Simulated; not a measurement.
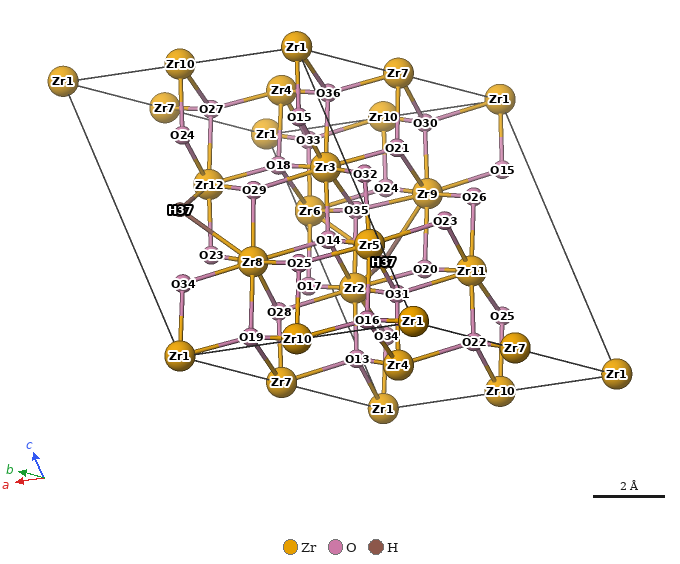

Figure 1. The structure as given in the input (ball-and-stick view of the cell of the calculation, seen at an oblique angle; atoms are numbered from 1 in the order of the input).

**Zr12HO24: one change and its effect**

System: Zr12HO24 (defect cell, 37 atoms in the cell).
Method of run A: DFT PBE, scalar-relativistic, plane waves, PAW, spin-polarised.

The structure derives from an entry of the Crystallography Open Database. Text and figures count atoms from 1; the logs count them from 0 in places.

## Input, run A
```yaml
crystal:
  lattice:
    - [-5.07, 5.07, 0.0]
    - [0.0, 5.07, 5.07]
    - [2.535, 7.605, -5.07]
  atoms:
    - { symbol: Zr, position: [-0.0025958916, 0.0031719575, 0.0020190097] }
    - { symbol: Zr, position: [0.6648872141, 0.3352158569, 0.3349422016] }
    - { symbol: Zr, position: [0.3310656492, 0.6691420341, 0.6686557511] }
    - { symbol: Zr, position: [0.4975807882, 0.5031446486, 0.001472223] }
    - { symbol: Zr, position: [0.164895649, 0.8352279539, 0.3352697959] }
    - { symbol: Zr, position: [0.8318856388, 0.1691729307, 0.6688321709], spin: 0.2 }
    - { symbol: Zr, position: [-0.0022154746, 0.5031222167, 0.0014406893] }
    - { symbol: Zr, position: [0.6645682659, 0.8352129837, 0.3352958855] }
    - { symbol: Zr, position: [0.3300787576, 0.1691842835, 0.668851894], spin: 0.2 }
    - { symbol: Zr, position: [0.4976980549, 0.002458163, 0.0020377484] }
    - { symbol: Zr, position: [0.1647197798, 0.3362392622, 0.3342742968] }
    - { symbol: Zr, position: [0.8306801518, 0.6693954349, 0.6691900989] }
    - { symbol: O, position: [0.7952023467, 0.3103273463, 0.0991865698] }
    - { symbol: O, position: [0.4661965951, 0.6386976643, 0.4288985461] }
    - { symbol: O, position: [0.1270480281, -0.0215104668, 0.7674080207] }
    - { symbol: O, position: [0.2842260007, 0.8623320561, 0.0709194153] }
    - { symbol: O, position: [0.9480686661, 0.1964939369, 0.4044907885] }
    - { symbol: O, position: [0.6195853344, 0.5295243324, 0.7391946652] }
    - { symbol: O, position: [0.7824350979, 0.8623348275, 0.0709812848] }
    - { symbol: O, position: [0.4509080451, 0.1964882013, 0.4044699094] }
    - { symbol: O, position: [0.1116756153, 0.5295211269, 0.7391571506] }
    - { symbol: O, position: [0.2966200645, 0.30849308, 0.0982820861] }
    - { symbol: O, position: [0.9619015041, 0.6426680721, 0.4334664003] }
    - { symbol: O, position: [0.6303122284, -0.0254567137, 0.7647672948], spin: 0.2 }
    - { symbol: O, position: [0.3784575068, -0.0233521536, 0.2663783352] }
    - { symbol: O, position: [0.0487923623, 0.3064594095, 0.5959269984] }
    - { symbol: O, position: [0.7116756941, 0.643044914, 0.9335899095] }
    - { symbol: O, position: [0.8693213754, 0.5297119215, 0.2382622705] }
    - { symbol: O, position: [0.5209723901, 0.8604611068, 0.57269282], spin: 0.06 }
    - { symbol: O, position: [0.2002661835, 0.1963798096, 0.9050129914] }
    - { symbol: O, position: [0.3626237995, 0.5297555986, 0.2382809496] }
    - { symbol: O, position: [0.0458526508, 0.8604908937, 0.5726667176], spin: 0.06 }
    - { symbol: O, position: [0.698321667, 0.1963526501, 0.9050074749] }
    - { symbol: O, position: [0.8860068212, -0.0298931939, 0.2578632753], spin: 0.06 }
    - { symbol: O, position: [0.5374622871, 0.3189832042, 0.606068826], spin: 0.06 }
    - { symbol: O, position: [0.2141431473, 0.641664023, 0.9299666813] }
    - { symbol: H, position: [0.7469104633, 0.0028598593, 0.5032650009], spin: 0.53 }
magnetization:
  spin_polarized: true
basis:
  ecutwfc: 420
  fft_grid_basis: typed
kpoints:
  mp_grid: { grid: [2, 2, 2] }
hamiltonian:
  xc: pbe
  pseudopotentials: { kind: paw }
scf:
  occupations: { method: gaussian, width: 0.05 }
output:
  forces: true
  stress: false
  eigenvalues: true
  bader: true
  write_density: true
  volumetric_format: npy
  populations: true
```

Launched with:
```bash
dft run input.yaml --threads 4 --pin off --max-ram 10240MiB --backend cpu --events-out ev --progress --plain --runs-dir out
```

Hardware: 4 threads of Arm Neoverse N1, 98 GiB of memory available, shared host.

## Output, shortened to warnings, some set-up lines, iterations and results (run A)
```
Basis set: ecut = 420 eV, 7567 PW (Γ), exchange–correlation on 96×96×128 points (8 copies of the dense FFT grid, shifted against one another)
Symmetry: 1 space group operations
k-points: 8
Initial density: superposition of atomic densities (chi_scale 0.1, normalization cell, long waves kept (reshape's long-wave potential 0.05 eV rms))
[...]
SCF iter   1: F=—  HF=-63887.931859 eV  |F-HF|=—  |Δ(HF+E_count)|=         —  Δρ=3.09e-2 (↑3.05e-2 ↓3.09e-2)  dr2=1.37e1  dr2_m=8.81e-2  M=1.000 μB ∫|m|=1.072 μB  β_m=0.30  …
SCF iter   2: F=—  HF=-63890.020992 eV  |F-HF|=—  |Δ(HF+E_count)|=    2.09e0  Δρ=2.06e-2 (↑2.06e-2 ↓2.05e-2)  dr2=5.42e0  dr2_m=4.36e-2  M=1.000 μB ∫|m|=1.066 μB  β_m=0.50  …
SCF iter   3: F=—  HF=-63897.815787 eV  |F-HF|=—  |Δ(HF+E_count)|=    7.79e0  Δρ=9.09e-3 (↑8.87e-3 ↓9.09e-3)  dr2=1.22e0  dr2_m=8.94e-3  M=1.000 μB ∫|m|=1.066 μB  β_m=0.65  …
SCF iter   4: F=—  HF=-63898.977548 eV  |F-HF|=—  |Δ(HF+E_count)|=    1.16e0  Δρ=3.71e-3 (↑3.71e-3 ↓3.52e-3)  dr2=1.15e-1  dr2_m=2.19e-3  M=1.000 μB ∫|m|=1.078 μB  β_m=0.76  …
SCF iter   5: F=—  HF=-63899.110622 eV  |F-HF|=—  |Δ(HF+E_count)|=   1.33e-1  Δρ=1.30e-3 (↑1.25e-3 ↓1.30e-3)  dr2=3.02e-2  dr2_m=2.75e-4  M=1.000 μB ∫|m|=1.079 μB  β_m=0.77  …
SCF iter   6: F=—  HF=-63899.116457 eV  |F-HF|=—  |Δ(HF+E_count)|=   5.84e-3  Δρ=4.60e-4 (↑4.59e-4 ↓4.60e-4)  dr2=3.00e-3  dr2_m=1.01e-5  M=1.000 μB ∫|m|=1.080 μB  β_m=0.89  …
SCF iter   7: F=—  HF=-63899.121331 eV  |F-HF|=—  |Δ(HF+E_count)|=   4.87e-3  Δρ=3.23e-4 (↑3.20e-4 ↓3.23e-4)  dr2=1.44e-3  dr2_m=7.37e-7  M=1.000 μB ∫|m|=1.080 μB  β_m=0.76  …
SCF iter   8: F=—  HF=-63899.121379 eV  |F-HF|=—  |Δ(HF+E_count)|=   4.80e-5  Δρ=7.15e-5 (↑7.15e-5 ↓6.97e-5)  dr2=6.03e-5  dr2_m=1.24e-6  M=1.000 μB ∫|m|=1.080 μB  β_m=0.81  …
SCF iter   9: F=—  HF=-63899.121685 eV  |F-HF|=—  |Δ(HF+E_count)|=   3.06e-4  Δρ=2.47e-5 (↑2.47e-5 ↓2.26e-5)  dr2=6.15e-6  dr2_m=1.24e-7  M=1.000 μB ∫|m|=1.080 μB  β_m=0.89  …
SCF iter  10: F=—  HF=-63899.121695 eV  |F-HF|=—  |Δ(HF+E_count)|=   9.69e-6  Δρ=1.47e-5 (↑1.47e-5 ↓1.45e-5)  dr2=2.64e-6  dr2_m=8.26e-9  M=1.000 μB ∫|m|=1.080 μB  β_m=0.75  …
SCF iter  11: F=—  HF=-63899.121695 eV  |F-HF|=—  |Δ(HF+E_count)|=   9.38e-8  Δρ=5.42e-6 (↑5.34e-6 ↓5.42e-6)  dr2=3.24e-7  dr2_m=9.31e-10  M=1.000 μB ∫|m|=1.080 μB  β_m=0.66  …
SCF iter  12: F=—  HF=-63899.121695 eV  |F-HF|=—  |Δ(HF+E_count)|=   1.30e-7  Δρ=1.41e-6 (↑1.41e-6 ↓1.30e-6)  dr2=2.13e-8  dr2_m=4.62e-10  M=1.000 μB ∫|m|=1.080 μB  β_m=0.72  …
SCF iter  13: F=-63899.121695 eV  HF=-63899.121695 eV  |F-HF|=2.91e-10  |Δ(HF+E_count)|=   3.31e-8  Δρ=4.63e-7 (↑4.11e-7 ↓4.63e-7)  dr2=2.54e-9  dr2_m=4.28e-11  M=1.000 μB …
SCF 1 converged in 13 iterations: F = -63899.121695 eV  dr2 = 2.54e-9
SCF converged after 13 iterations
Magnetization: 1.0000 μB (145.0000 up, 144.0000 down)
Absolute magnetization: 1.0812 μB (∫|ρ↑−ρ↓|, with the PAW one-centre terms)
Spin contamination: 0.0037 ħ² per cell (⟨S²⟩ above its minimum at these occupations)
Per-site moments (μB) at R_I (Å): [(0.0035131640478639503, 0.8521956180432815), (-0.00016307099239921873, 0.8485809066106881), (0.011375411236987995, 0.8693678773045371), (-3.890265884353193e-5, 0.8579381448191946), (-0.002380909388637005, 0.8577572140986586), (-0.00230894838852576, …
Free energy (F): -63899.121695 eV
Harris-Foulkes:  -63899.121695 eV  (|F-HF|=2.91e-10)
Internal energy: -63899.121695 eV  (E = F + TS)
E sigma→0 (E₀):  -63899.121695 eV
Fermi energy:    13.735023 eV
--- Per-component energies (eV) ---
  E_band       = -665.599849
  E_kinetic    = 8299.992467
  E_local      = -13590.702954  (includes V_loc(G=0)·N_el)
  E_nonlocal   = 2059.484386
  E_hartree    = 4493.731222
  E_xc         = -3761.158472
  E_vxc        = -4617.479344  (∫ρ·V_xc dr)
  E_paw        = -39230.472914  (= ΣΔE_a)
  E_vpaw       = -1804.416712  (= ΣTr[D̂ρ^β])
  E_aug_tail   = 0.059061  (compensation charges beyond the density's cutoff)
  E_ewald      = -22170.054490
  E_smearing   = -0.000000  (= −TS)
  E_closure    = 0.000000  (closes the sum)
[...]
```

The input of run B differs as follows (lines with − go, lines with + come):
```diff
+total_charge: 1
```

How does run B compare with run A?

The total energies belong to different systems, so their difference says nothing on which is more stable or more accurate. The gap on the mesh goes from 1.49 to 0.62 eV. The net moment of the cell goes from 1.00 to 0.00 μB. The largest force goes from 0.027 to 1.273 eV/Å. A charged cell is computed with a uniform neutralising background, so its energy and pressure depend on the cell and aren't those of a real crystal. The SCF takes 15 iterations against 13.

## Output, shortened to warnings, some set-up lines, iterations and results (run B)
```
WARN: the starting moments were not kept: the SCF closed with an absolute magnetisation of 4.1e-5 μB, where they sum to 1.37 μB in size (8 sites). That is at most 0.1 of that sum. Measured as dr2_m measures the in/out step, that magnetisation stands 3.0e-10 eV from none, at or under the dr2_threshold of 1.0e-7 eV: it is no larger than a step whose dr2_m would equal this threshold. The system may …
Basis set: ecut = 420 eV, 7567 PW (Γ), exchange–correlation on 96×96×128 points (8 copies of the dense FFT grid, shifted against one another)
Symmetry: 1 space group operations
k-points: 8
Initial density: superposition of atomic densities (chi_scale 0.1, normalization cell, long waves kept (reshape's long-wave potential 0.05 eV rms))
[...]
SCF iter   1: F=—  HF=-63903.100372 eV  |F-HF|=—  |Δ(HF+E_count)|=         —  Δρ=3.44e-2 (↑3.44e-2 ↓3.28e-2)  dr2=1.76e1  dr2_m=1.27e-1  M=0.000 μB ∫|m|=0.426 μB  β_m=0.30  …
SCF iter   2: F=—  HF=-63903.786140 eV  |F-HF|=—  |Δ(HF+E_count)|=   6.86e-1  Δρ=2.17e-2 (↑2.17e-2 ↓2.17e-2)  dr2=6.37e0  dr2_m=6.79e-2  M=0.000 μB ∫|m|=0.370 μB  β_m=0.48  …
SCF iter   3: F=—  HF=-63910.249638 eV  |F-HF|=—  |Δ(HF+E_count)|=    6.46e0  Δρ=9.61e-3 (↑9.61e-3 ↓9.58e-3)  dr2=1.36e0  dr2_m=1.21e-2  M=0.000 μB ∫|m|=0.247 μB  β_m=0.65  …
SCF iter   4: F=—  HF=-63911.646356 eV  |F-HF|=—  |Δ(HF+E_count)|=    1.40e0  Δρ=3.92e-3 (↑3.59e-3 ↓3.92e-3)  dr2=1.42e-1  dr2_m=1.55e-3  M=0.000 μB ∫|m|=0.130 μB  β_m=0.73  …
SCF iter   5: F=—  HF=-63911.732746 eV  |F-HF|=—  |Δ(HF+E_count)|=   8.64e-2  Δρ=1.54e-3 (↑1.54e-3 ↓1.28e-3)  dr2=3.57e-2  dr2_m=7.25e-4  M=0.000 μB ∫|m|=0.087 μB  β_m=0.75  …
[... 6 lines ...]
SCF iter  12: F=—  HF=-63911.747886 eV  |F-HF|=—  |Δ(HF+E_count)|=   2.02e-6  Δρ=9.87e-6 (↑9.29e-6 ↓9.87e-6)  dr2=5.80e-7  dr2_m=1.55e-7  M=0.000 μB ∫|m|=0.001 μB  β_m=0.90  …
SCF iter  13: F=—  HF=-63911.747886 eV  |F-HF|=—  |Δ(HF+E_count)|=   4.79e-7  Δρ=3.63e-6 (↑3.60e-6 ↓3.63e-6)  dr2=1.23e-7  dr2_m=1.43e-8  M=0.000 μB ∫|m|=0.000 μB  β_m=0.87  …
SCF iter  14: F=—  HF=-63911.747886 eV  |F-HF|=—  |Δ(HF+E_count)|=   6.26e-8  Δρ=1.79e-6 (↑1.79e-6 ↓1.76e-6)  dr2=3.43e-8  dr2_m=1.40e-9  M=0.000 μB ∫|m|=0.000 μB  β_m=0.76  …
SCF iter  15: F=-63911.747886 eV  HF=-63911.747886 eV  |F-HF|=1.37e-9  |Δ(HF+E_count)|=   9.58e-9  Δρ=6.25e-7 (↑6.25e-7 ↓6.20e-7)  dr2=4.06e-9  dr2_m=1.35e-10  M=0.000 μB …
SCF 1 converged in 15 iterations: F = -63911.747886 eV  dr2 = 4.06e-9
WARN: the starting moments were not kept: the SCF closed with an absolute magnetisation of 4.1e-5 μB, where they sum to 1.37 μB in size (8 sites). That is at most 0.1 of that sum. Measured as dr2_m measures the in/out step, that magnetisation stands 3.0e-10 eV from none, at or under the …
SCF converged after 15 iterations
Magnetization: 0.0000 μB (144.0000 up, 144.0000 down)
Absolute magnetization: 0.0000 μB (∫|ρ↑−ρ↓|, with the PAW one-centre terms)
Spin contamination: 0.0000 ħ² per cell (⟨S²⟩ above its minimum at these occupations)
[...]
```

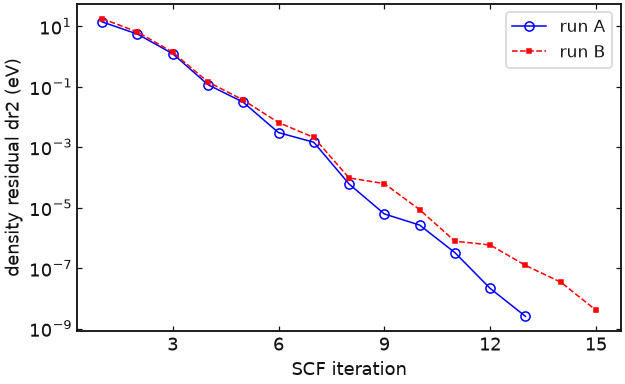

Figure 2. Convergence of the two runs: density residual dr2 against the SCF iteration. Run A takes 13 iterations in all, and run B takes 15.

## The two runs side by side

| quantity | run A | run B |
| --- | --- | --- |
| outcome | converged | converged |
| free energy per atom (eV) | −1727.0033 | −1727.3445 |
| gap on the mesh (eV) | 1.49 | 0.62 |
| net moment of the cell (μB) | 1.00 | 0.00 |
| absolute moment of the cell (μB) | 1.08 | 0.00 |
| largest force (eV/Å) | 0.027 | 1.273 |
| SCF iterations | 13 | 15 |
| irreducible k-points | 8 | 8 |
| plane waves at Γ | 7567 | 7567 |
| wall time (shared host) | 3 min | 3.1 min |

For run B: Warnings: some starting moments were not kept.
